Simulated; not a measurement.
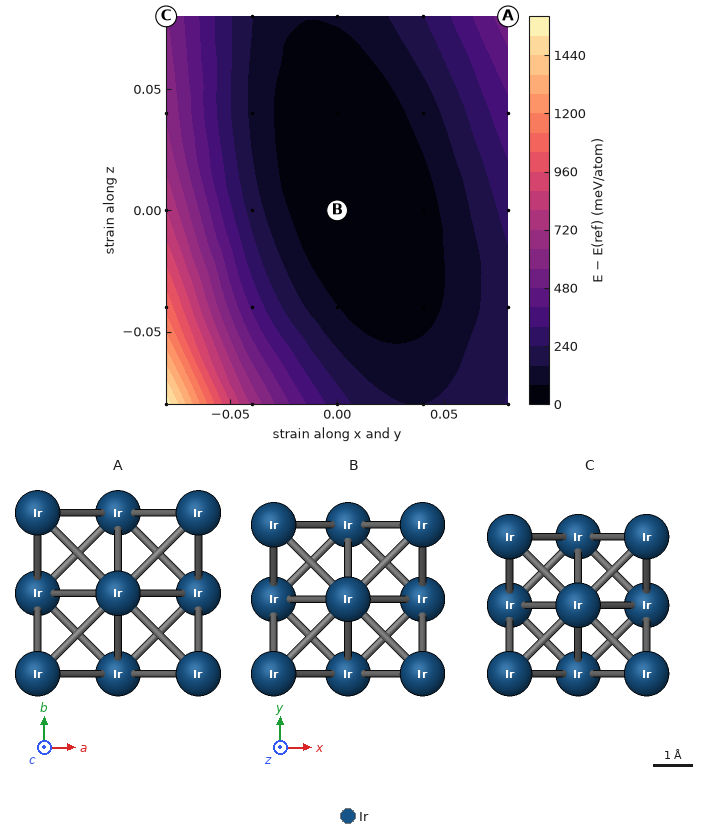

A crystal of Ir (Fm-3m): the cell is strained equally along x and y and separately along z, with the atoms kept at their fractional coordinates. x, y and z are the Cartesian axes of the input. The map is interpolated between the computed points (dots). The lettered frames are marked on it. The picture is a ball-and-stick view of the conventional cell (4 times the calculation's cell), repeated 1 × 1 × 2 with one cell outlined, seen along the c axis. Lengths and directions refer to the drawn axes.

Method: DFT PBE, scalar-relativistic, plane waves, PAW. Settings: plane-wave cutoff 420 eV; k-point mesh 22 × 22 × 22; occupations gaussian; smearing width 0.15 eV; no spin polarisation. Energies (free energies at the smearing named) are counted from the cell as listed in its source, which wasn't relaxed.

> Where is the lowest point of the map, and what else does it tell?

In pairs of (strain along x and y; strain along z): the lowest computed point lies at (0.000, 0.000) (0 meV/atom), the highest at (−0.080, −0.080) (1561 meV/atom). The valley is tilted: raising the in-plane strain is made harder by raising the strain along z. Over the ranges scanned the energy rises more along the first axis, the in-plane strain. The pressure runs from −41.8 GPa at (0.080, 0.080) to 189.0 GPa at (−0.080, −0.080). The frames lie at A (0.080, 0.080): 529 meV/atom, B (0.000, 0.000): 0 meV/atom, C (−0.080, 0.080): 564 meV/atom.

The computed points:

Rows: strain along x and y; columns: strain along z; values in meV/atom.

|  | −0.080 | −0.040 | 0.000 | 0.040 | 0.080 |
| --- | --- | --- | --- | --- | --- |
| −0.080 | 1561 | 1094 | 797 | 632 | 564 |
| −0.040 | 703 | 386 | 210 | 145 | 162 |
| 0.000 | 280 | 82 | 0 | 9 | 88 |
| 0.040 | 159 | 56 | 48 | 114 | 236 |
| 0.080 | 243 | 218 | 267 | 375 | 529 |

Run times: 25 of the runs behind this (PBE single point) took 5.1 to 26 s of wall time each (median 17 s), on one thread of Intel Xeon Platinum 8259CL (Skylake/Cascade Lake) or Intel Xeon at 2.5 GHz (Skylake/Cascade Lake). Launch command: `dft run input.yaml --threads 1 --pin off --max-ram 2560MiB --backend cpu --events-out ev --progress --plain --runs-dir out`. The hosts were shared, so the times are rough. The program was a development build.
